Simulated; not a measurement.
## ZrS₂: an electron-density study

Space group P-3m1. The cell comes from a database of computed structures, not from a measurement.

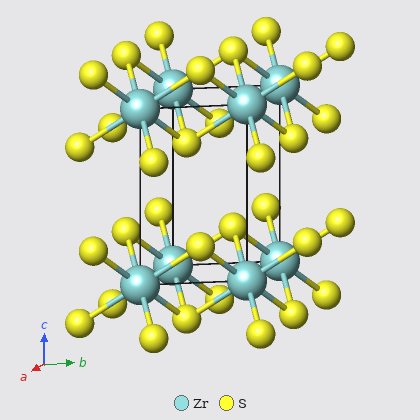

The conventional cell.

```
CELL_PARAMETERS angstrom
3.69138 0.00000 0.00000
-1.84569 3.19683 0.00000
0.00000 0.00000 6.04108
ATOMIC_POSITIONS crystal
Zr 0.00000 0.00000 0.00000
S 0.66667 0.33333 0.76209
S 0.33333 0.66667 0.23791
```

The calculation used an electronic-structure code, DFT PBE, scalar-relativistic, plane waves, PAW.

Core electrons are frozen (PAW), so the maps are meaningful between the atoms, not at the nuclei.

Part 1: Bonding charge

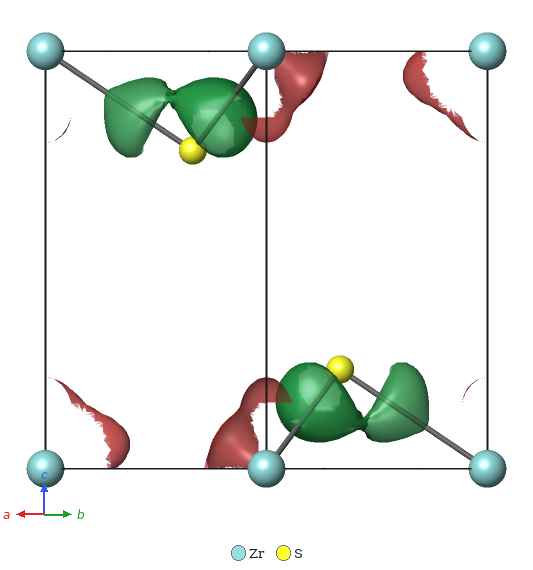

Bonding charge density, ρ(crystal) − Σ ρ(neutral atoms): green surfaces at +0.06 and red ones at −0.06 e/Å³, in the conventional cell seen along [110] (the regions close to the nuclei are left out). Cores are masked to 1.0 Å (Zr) and 0.7 Å (S).

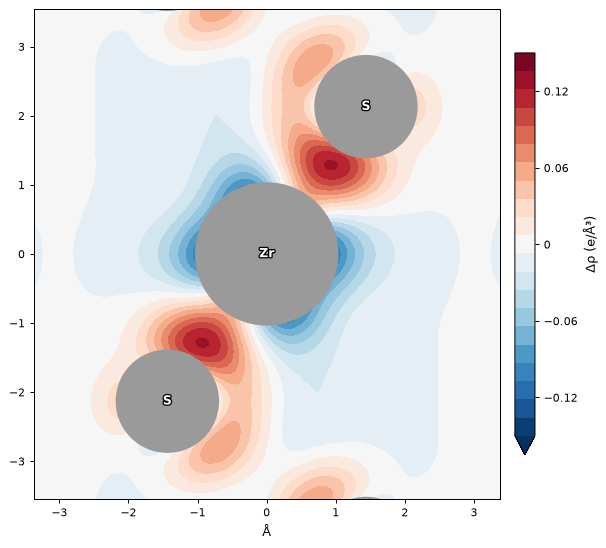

Second picture: a map on the (110) plane of the conventional cell, with grey discs over the atomic cores.

Read the map: where is density gained and where lost?

Answer. S–Zr (2.57 Å): Δρ is +0.09 e/Å³ at the midpoint.
Over the whole cell, outside the masked cores, the largest gain, 0.12 e/Å³, lies 1.0 Å from a sulfur nucleus and 1.6 Å from a zirconium one, and the largest loss lies at the edge of the masked core of Zr.
The rearranged charge, half the integral of |Δρ|, is about 0.25 e an atom.
Bader charges: Zr +2.09 and S −1.04 e.

Part 2: Change of volume

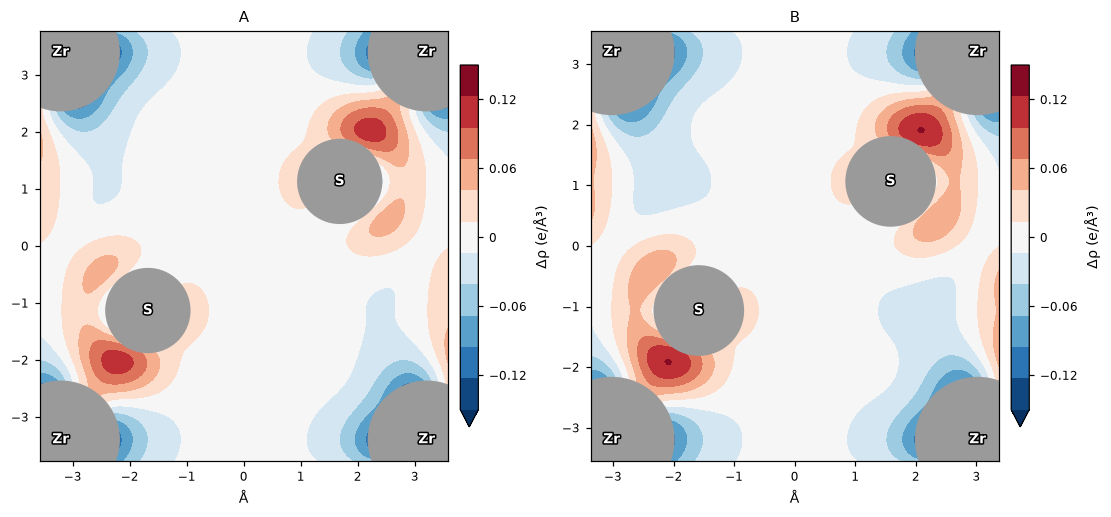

ZrS₂: deformation density on the (110) plane of the conventional cell at two volumes, with the same fractional coordinates and one colour scale. Grey discs cover the cores.

Which panel is the larger cell, by how much, and what changes?

Answer. A is the larger cell: A has 120 % of the volume of B. From B to A, S–Zr goes from 2.57 to 2.73 Å, and Δρ at its midpoint from +0.09 to +0.08 e/Å³. The pressure is 0 GPa in B and −11 GPa in A. Bader charges in B: Zr +2.09 and S −1.04 e; in A: Zr +2.11 and S −1.06 e. The rearranged charge is 0.25 e an atom in B and 0.26 e in A. The scaled cell isn't relaxed: forces reach 1.6 eV/Å.

Part 3: Moving an atom

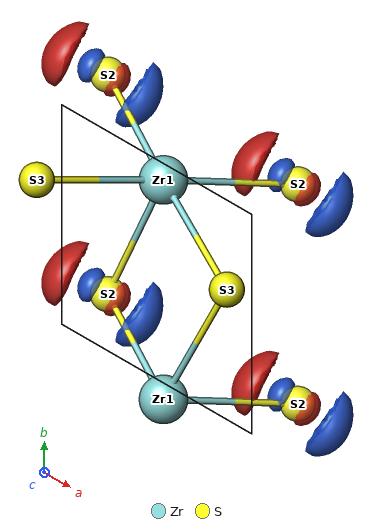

ZrS₂: one atom of the 3-atom cell (and its periodic copies) was moved a little. Density after less density before, blue at +0.2 and red at −0.2 e/Å³, seen along the c axis; cell a = 3.69 Å, b = 3.69 Å, c = 6.04 Å, α = 90.00°, β = 90.00°, γ = 120.00°. The lobes lie largely inside the PAW sphere, where the density is a smoothed one.

Which atom moved, and which way?

Answer. S2 moved towards the blue lobe, down and to the right in the picture. In the run the shift was 0.15 Å along [1 0 0] in the axes of the cell drawn.

What restoring force does the calculation give for this move?

Answer. The force on it changes by 0.66 eV/Å along the move, against it: a stiffness of about 4.4 eV/Å² for this sublattice shift.

Part 4: Putting it together

Charge passes from Zr (Pauling electronegativity 1.33) to S (2.58), the direction that the scale predicts; the Bader charges fall short of whole formal charges, as they usually do. The two pressures give a mean stiffness −ΔP/Δln V of about 62 GPa over this range, with the atoms held at their fractional positions.

Time and hardware: 3 timed runs behind this (inputs of 3 atoms) took 18 to 36 s of wall time each, on 2 threads of Intel Xeon Platinum 8259CL (Skylake/Cascade Lake). Launch command: `dft run input.yaml --threads 2 --pin off --max-ram 4096MiB --backend cpu --events-out ev --progress --plain --runs-dir out`. The hosts were shared with other jobs. The program was a development build.
